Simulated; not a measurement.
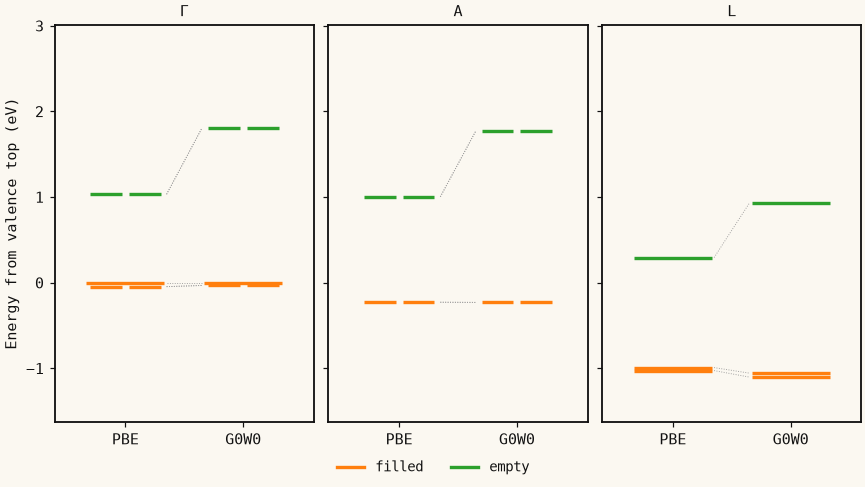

Levels at Γ, A and L in PBE and in G0W0, each set counted from its own valence top. Degenerate partners of corrected states are drawn at the same energy.

System: CdI2-type ZrSe$_{2}$, space group P-3m1, 3 atoms in the cell, relaxed with r2SCAN+rVV10; a = 3.789 Å, c = 6.181 Å (hexagonal axes). Starting point: PBE, built-in PAW set, no spin polarisation, no spin-orbit coupling, 6×6×2 k mesh, 420 eV cutoff, fixed occupations. Many-body step: G0W0 with empty bands 124, screening cutoff 80 eV and frequency treatment contour deformation.

What does G0W0 do to the gap?

Over the k points that were corrected, the smallest gap goes from 0.29 eV in PBE (Γ to L) to 0.93 eV in G0W0 (Γ to L), a change of +0.64 eV.

Is the correction a rigid shift of the empty levels?

Counted from the valence top, the lowest empty level moves by +0.77 eV at Γ, +0.77 eV at A and +0.64 eV at L; over the 10 points that were corrected the shifts run from +0.63 to +0.77 eV: a spread of 0.14 eV on a mean of 0.70 eV, so one scissor shift describes this level only roughly. The top filled level also moves against the valence top, by −0.10 eV at M.

What are the quasiparticle weights at the band edges?

The quasiparticle weight (renormalisation factor) lies between 0.70 and 0.74 for the top filled and first empty levels.

| k point | PBE direct gap (eV) | G0W0 direct gap (eV) |
| --- | --- | --- |
| Γ | 1.03 | 1.80 |
| A | 1.23 | 2.00 |
| L | 1.29 | 1.99 |

The k mesh is coarse (spacing up to 0.51 Å⁻¹), so the values aren't converged. The GW screening of so narrow a gap isn't settled on this k mesh. Spin-orbit coupling is left out, which matters for Se. Bands, cutoffs and mesh are finite, so these values aren't at the basis limit.

The run behind this (3 atoms in its input) took 22 s on 4 threads of AMD EPYC 7R13 (Zen 3), with a peak memory of 0.57 GiB. The command was `dft run input.yaml --threads 4 --pin off --max-ram 5529MiB --backend cpu --events-out ev --progress --plain --runs-dir out`. The host was shared, and the program was a development build.
